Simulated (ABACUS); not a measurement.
## Geometry relaxation of InAs (part 3 of 3)

Continued. System: InAs (Fm-3m, 2 atoms in the cell). Method: Kohn-Sham DFT of a periodic cell, PBE, PseudoDojo NC SR 0.5 PBE stringent, no spin polarisation (ABACUS 3.10.1); cutoff 1428.6 eV, 7×7×7 k-mesh, fermi-dirac of 0.05 eV. The structure derives from a Materials Project entry.

Geometry of the input (Å; fractional positions):
```
0.0000  2.8773  2.8773
2.8773  0.0000  2.8773
2.8773  2.8773  0.0000
In 0.5000  0.5000  0.5000
As 0.0000  0.0000  0.0000
```

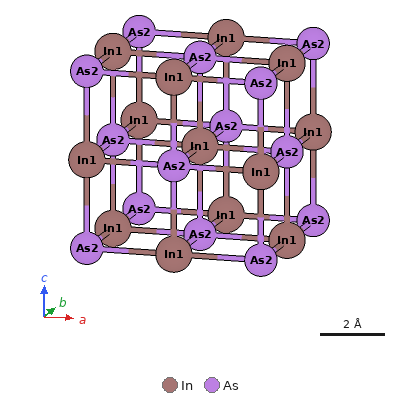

Figure 1. The structure as given in the input (ball-and-stick view of the cell 4 times as large as that of the calculation, set on its symmetry axes, seen slightly off an axis; atoms are numbered from 1 in the order of the input).

### Results in brief

| quantity | value |
| --- | --- |
| outcome | converged |
| space group (tolerance 0.01 Å) | Fm-3m (225) |
| electrons treated | 44 |
| free energy | −13733.5397 eV |
| Fermi energy | 11.706 eV |
| gap on the k-point mesh | none (metallic) |
| pressure | 0.03 GPa |
| final volume | 48.20 Å³ |
| largest force (length of the vector) at the end | under 0.001 eV/Å |
| final cell | a = 4.085 Å, b = 4.085 Å, c = 4.085 Å, α = 60.00°, β = 60.00°, γ = 60.00° |
| wall time | 23 s (CPU time 88 s) |
| peak memory | 0.48 GiB |

### Remarks

Points of doubt noted for this run: home made orbitals.

Hardware used: 4 MPI ranks of AMD EPYC 7R13 (Zen 3). The host was shared with other jobs.
